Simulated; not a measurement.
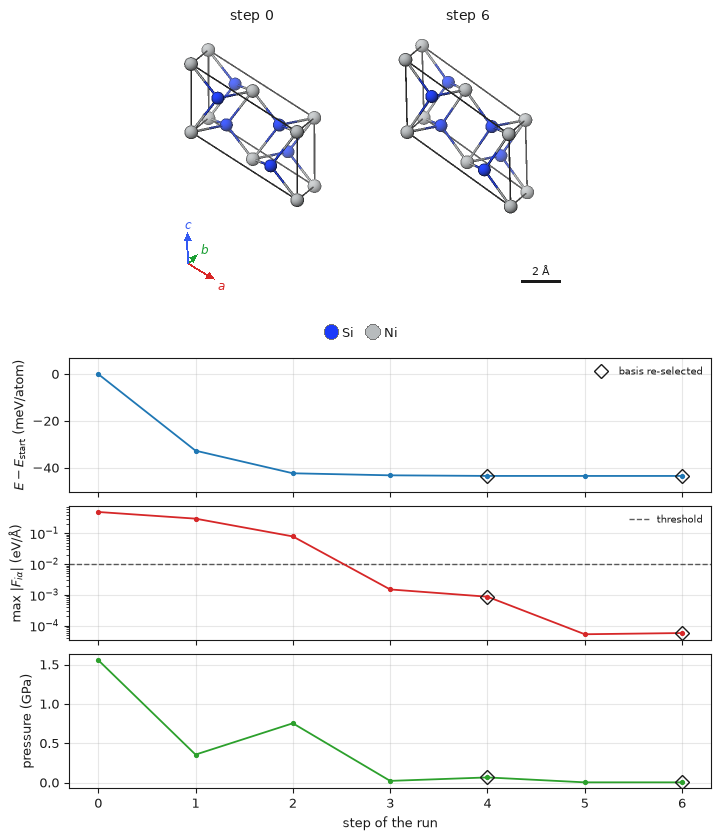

First and last geometry of a relaxation of a crystal of Si2Ni (set up in P1), with the history of the run. Style: ball-and-stick. Shown: the larger cell on standard axes (2 times the calculation's cell), slightly off an axis.

Case: cell sheared at random, sigma 0.03, atoms nudged by 0.01 Å; relaxed back.

The calculation used an electronic-structure code, DFT PBE, scalar-relativistic, plane waves, PAW.

The input:
```yaml
crystal:
  lattice:
    - [-0.0861321723, 2.5839449661, 2.5555398353]
    - [2.7787320976, -0.1296141844, 2.5990218474]
    - [2.8026384358, 2.6513333163, -0.1535205225]
  atoms:
    - { symbol: Si, position: [0.2527574695, 0.2505029946, 0.2500259575] }
    - { symbol: Si, position: [0.7486843823, 0.7499713683, 0.7482142218] }
    - { symbol: Ni, position: [-0.0014418518, -0.0004743628, 0.0017598207] }
basis:
  ecutwfc: 420
kpoints:
  mp_grid: { grid: [10, 10, 10] }
hamiltonian:
  xc: pbe
scf:
  occupations: { method: gaussian, width: 0.15 }
output:
  forces: true
  stress: true
  eigenvalues: true
  write_density: true
  write_potential: true
  elf: true
  volumetric_format: npy
relax:
  adjacent_minimum: "off"
  f_tol: 0.01
  max_steps: 80
  cell: { stress_tol: 0.1 }
```

Command:
```bash
dft run input.yaml --threads 1 --pin off --max-ram 2560MiB --backend cpu --events-out ev --progress --plain --runs-dir out
```

What do the curves and the structures tell?

It converged. The energy falls by 43.5 meV per atom in 4 accepted moves (6 points after the start). The largest force component goes from 0.49 to under 0.0001 eV/Å. The pressure goes from 1.56 to 0.00 GPa. At 2 points the geometry stayed and the basis and grid were re-selected for the new cell (energy shift of 0.3 meV per atom at most each time). The atom that moves furthest relative to the cell is Si1 (0.012 Å roughly along −c). By element the largest moves are Si 0.012 Å, Ni 0.006 Å. Cell: a 6.595 → 6.669 Å (+1.1 %), b 3.913 → 3.850 Å (−1.6 %), c 3.635 → 3.850 Å (+5.9 %), α 90.6° → 90.0°, β 120.8° → 125.3°, γ 89.1° → 90.0°. Volume +0.2 %. Among the contacts that change: Si1–Ni3 2.263 → 2.358 Å, Si1–Ni3 (another image) 2.435 → 2.358 Å, Si2–Ni3 2.418 → 2.358 Å, Si1–Ni3 (another image) 2.400 → 2.358 Å. Among the angles between lasting bonds that change: Ni3–Si1–Ni3 104.2° → 109.5°, Ni3–Si1–Ni3 112.6° → 109.5°, Ni3–Si1–Ni3 112.0° → 109.5°. Within 0.06 Å the space group is C2/m at the start and Fm-3m at the end; at a tighter tolerance it can be lower. Cost: 6.6 min on 1 thread of Intel(R) Xeon(R) Platinum 8259CL CPU @ 2.50GHz (Skylake/Cascade Lake), on a shared host, peak memory 0.73 GiB.
